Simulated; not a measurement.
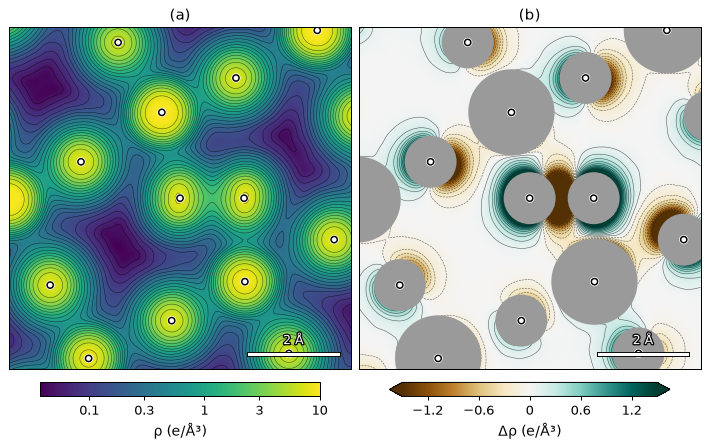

A point defect in BaTiO3, in a 40-site supercell (relaxed): (a) valence pseudo-density and (b) its difference from the perfect crystal, on a plane through the defect site (centre) and two of its neighbours; periodic copies of the defect may show near the edges. Circles mark nuclei; grey discs cover the cores in (b).

Host space group Amm2; k mesh 2×2×2, Gaussian smearing of 0.05 eV; spin-polarised. Periodic copies of the defect are only 8.0 Å apart, so its states may overlap. The defect started at one place with small seeded moments; other sites and spin states weren't tried.

All numbers below come from DFT PBE, scalar-relativistic, plane waves, PAW.

> Which defect is it: an oxygen vacancy, interstitial H or interstitial O?

Interstitial O: the cell holds an extra atom off the host sites. Counted by group (filled d shells left out), the cell holds 6 valence electrons more than the perfect one, and no moment.

Run times: 3 timed runs behind this (inputs of 40 to 41 atoms) needed 7.2 s to 9.8 min of wall time each, on 4 threads of Intel Xeon Platinum 8259CL (Skylake/Cascade Lake). The machines were shared with other jobs. The program was a development build.
